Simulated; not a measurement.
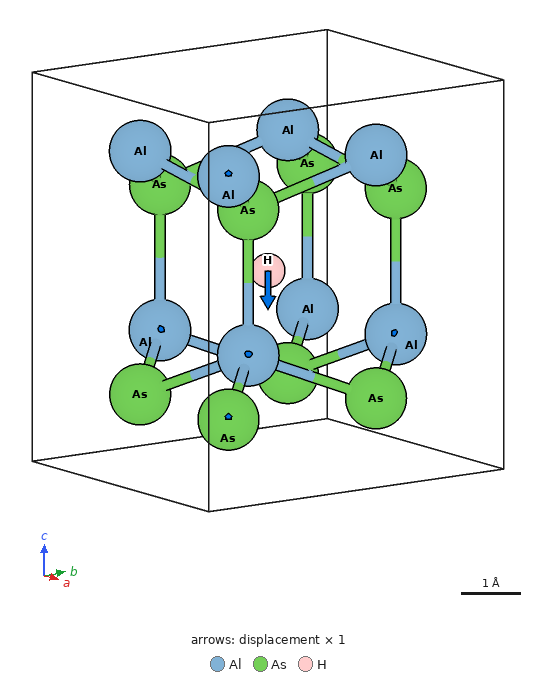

This is a relaxation of a defect cell of composition Al8As8H. The starting structure is drawn; blue arrows show the displacements, at their true length.

The picture is a ball-and-stick view of the cell of the calculation, reduced to other axes (origin shifted), seen slightly off an axis. Lengths and directions refer to the drawn axes.

Case: H interstitial, charge +0, atoms relaxed at the host's cell.

All numbers below come from DFT PBE, scalar-relativistic, plane waves, PAW. Settings: plane-wave cutoff 420 eV; k-point mesh 2 × 2 × 2; occupations gaussian; smearing width 0.01 eV; collinear spin; atoms relaxed in a fixed cell; force threshold 0.025 eV/Å; at most 45 steps.

Q: What did the optimiser do to the structure, and how much energy did it gain?

A: The atom that moves furthest is the H atom (0.68 Å along −c). Largest moves by element: H 0.68 Å, Al 0.12 Å, As 0.12 Å. The cell doesn't change. Some distances before and after: Al–As 2.478 → 2.545 Å, Al–As 2.478 → 2.455 Å, Al–As 2.488 → 2.473 Å, Al–As 2.478 → 2.490 Å. Bond angles that change, for instance: Al–As–Al 109.3° → 103.4°, As–Al–As 109.6° → 105.3°, Al–As–Al 109.6° → 113.8°. The energy falls by 0.159 eV per cell of the calculation in 5 accepted moves (6 points after the start). The largest force component goes from 0.34 to 0.0083 eV/Å. 1 step only repeated the SCF at the same geometry. The run may lie on a higher electronic state than the lowest, so the end point isn't shown to be the ground-state structure.

Limits of the set-up: the k-point mesh is coarse for a cell with partly filled bands; the periodic images lie only 6.6 Å apart, so the values are limited by the cell's size.

Timing: the PBE relaxation behind this (17 atoms in its input) took 81 s of wall time on 4 threads of virtual AMD Turin (Zen 5), with a peak memory of 1.4 GiB. Launch command: `dft run input.yaml --threads 4 --pin off --max-ram 10240MiB --backend cpu --events-out ev --progress --plain --runs-dir out`. The machine was shared with other jobs. The program was a development build.
